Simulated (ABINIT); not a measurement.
System: NbRu₃ (space group Pm-3m).

Calculation (ABINIT 10.8.3): plane-wave DFT, no spin polarisation; energies at scaled volumes of the given cell, shape and fractions fixed, counted from the fit's minimum, third-order Birch-Murnaghan fit. All runs: no spin polarisation.

```
       setting        value
        k mesh        7×7×7
   occupations  Fermi–Dirac
smearing width      0.05 eV
```

Settings that differ: PBEsol: wave cutoff 1140 eV, potentials PseudoDojo-NC-SR-PBEsol-v0.4.1-standard; LDA: wave cutoff 435 eV, potentials JTH-PAW-LDA-v2.0.

Describe the result: the energy against volume, with one curve for each functional. The cases: PBEsol; LDA.

The fitted equilibrium volumes, smallest first, are LDA 14.005, PBEsol 14.299 Å³/atom. The fitted bulk moduli, smallest first, are PBEsol 295.1, LDA 305.1 GPa.

PBEsol:
```
volume (Å³/atom)  energy (meV/atom)
           13.78              18.51
           14.07               3.36
           14.37               0.30
           14.66               8.03
           14.95              25.41
           15.25              51.40
           15.54              85.05
```

LDA:
```
volume (Å³/atom)  energy (meV/atom)
           13.78                  4
           14.07                  0
           14.37                  9
           14.66                 27
           14.95                 54
           15.25                 90
           15.54                133
```

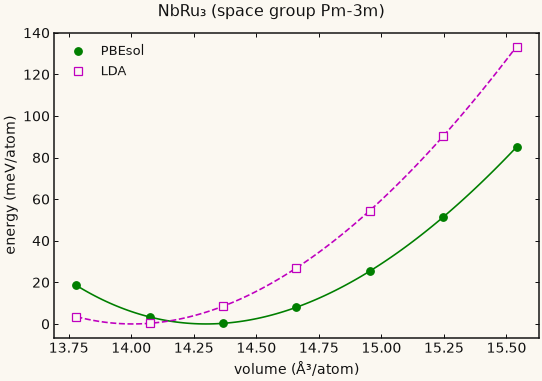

Caveats: pressures at fixed basis lie under the slope of the energies.

Wall times with 4 atoms in the input: LDA equation of state, 64 s; PBEsol equation of state, 4.8 min. They ran on 4 MPI ranks of Arm Neoverse V2. Launch command: `mpirun --bind-to none -np 4 abinit run.abi > log 2>&1`. This isn't a like-for-like benchmark. The hosts were shared with other jobs.
